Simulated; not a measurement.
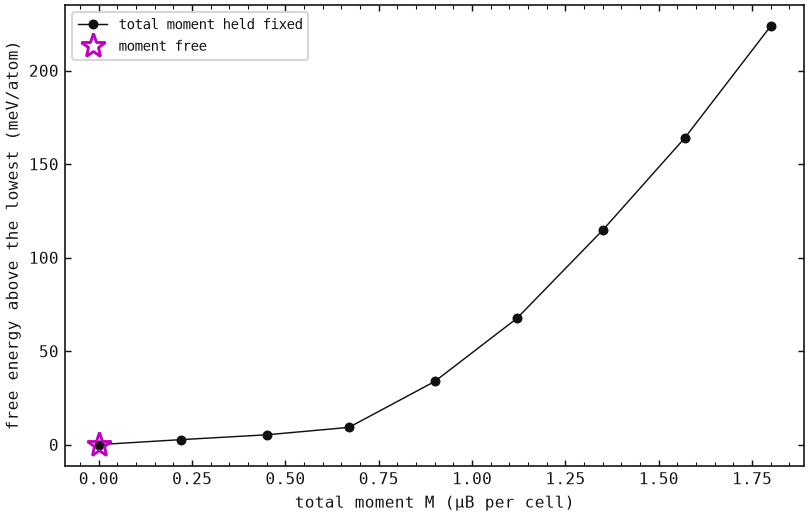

Fixed-spin-moment scan.
- system: BeCo (Pm-3m, 2 atoms in the cell)
- method: unnamed code, DFT, PBE+U, PAW, plane waves, scalar-relativistic; cutoff 420 eV, 10×10×10 k-mesh, Fermi–Dirac smearing of 0.1 eV, collinear spins, U = 3.32 eV on Co d

### Which total moment is preferred in this cell?

Among the held moments the energy is lowest at M = 0 μB. The best free run ends at M = 0.0 μB, at or below every held value. Antiparallel orders weren't tried, and these are the states found from these starts; lower ones may exist.

Cost: 11 timed runs behind this (inputs of 2 atoms) needed 1 to 8.8 s of wall time each (median 1.7 s), on 2 threads of Arm Neoverse V2. The hosts were shared, and the program was a development build.
